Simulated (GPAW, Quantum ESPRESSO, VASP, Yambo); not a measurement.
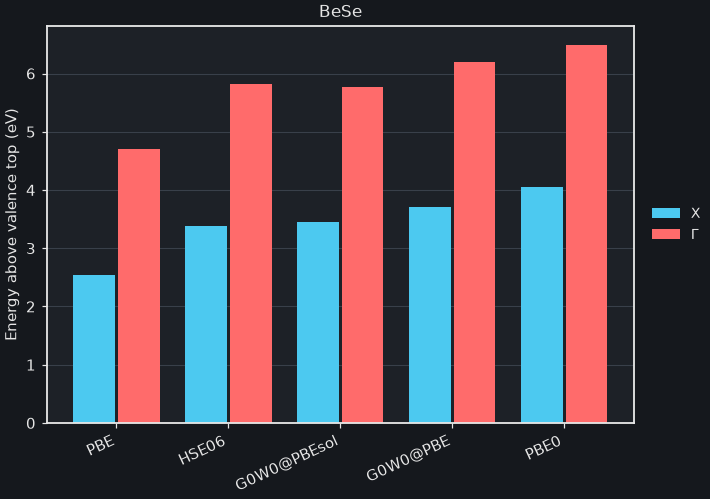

Lowest conduction level at each named k point, counted from the valence-band top at Γ, by several methods on one cell of zincblende BeSe, space group F-43m, 2 atoms in the primitive cell; cubic a = 5.070 Å. All runs are without spin-orbit coupling and carry no moments.

How do the methods rank at X?

From low to high: PBE 2.54, HSE06 3.39, G0W0@PBEsol 3.45, G0W0@PBE 3.70, PBE0 4.06 eV. Too close to rank are HSE06 against G0W0@PBEsol (different programs, potentials and cutoffs).

Do the methods agree on which of these conduction levels is lowest?

Yes: all put it at X.

| method | program | X (eV) | Γ (eV) |
| --- | --- | --- | --- |
| PBE | Quantum ESPRESSO | 2.54 | 4.70 |
| HSE06 | VASP | 3.39 | 5.82 |
| G0W0@PBEsol | Yambo | 3.45 | 5.77 |
| G0W0@PBE | GPAW | 3.70 | 6.20 |
| PBE0 | VASP | 4.06 | 6.49 |

Settings. PBE: PseudoDojo 0.4.1 SR PBE standard, 18×18×18 k mesh, 1197 eV cutoff, fixed occupations (Quantum ESPRESSO 7.5). HSE06: VASP PAW PBE potentials, release 64 (Se, Be), 6×6×6 k mesh, 520 eV cutoff, Gaussian smearing of 0.02 eV (VASP 6.6.1). G0W0@PBEsol: PBEsol, PseudoDojo 0.4 SR PBEsol stringent, 6×6×6 k mesh, 1442 eV cutoff, fixed occupations (Yambo 5.3.0), G0W0 with frequency dependence of W plasmon pole, bands in the response 164, bands in the self-energy 164, cutoff of the response matrix 12 Ry and cutoff of exchange and Vxc 106 Ry. G0W0@PBE: PBE, GPAW PAW data sets (gpaw-data 1.2.1), 6×6×6 k mesh, 600 eV cutoff, Fermi-Dirac smearing of 0.001 eV (GPAW 26.7.0), G0W0 with response cutoff 150 eV, frequency model plasmon pole and response bands 135, extrapolated in the response cutoff. PBE0: VASP PAW PBE potentials, release 64 (Se, Be), 6×6×6 k mesh, 520 eV cutoff, Gaussian smearing of 0.02 eV (VASP).

These are five of the 15 methods that were run on this cell. The runs come from different programs and meshes, which adds differences of its own. Spin-orbit coupling is left out, which matters for Se. HSE06 and PBE0: the PAW data sets were made with another functional. HSE06 and PBE0: the k mesh is thin for exact exchange. LDA, GGA and most meta-GGA functionals understate gaps. G0W0@PBEsol: the k mesh is thin for GW. G0W0@PBE: the k mesh is coarse. G0W0@PBE: the quasiparticle gap is taken among the few k points that were corrected. G0W0@PBE: the long-wavelength limit can be off by a per cent or two. The GW runs differ in bands or cutoffs. The GW values that aren't extrapolated fall short of the basis limit.

Wall time with 2 atoms in the input: PBE single point in Quantum ESPRESSO, 5.7 min on one thread. The hosts were shared with other jobs, which can slow a run.
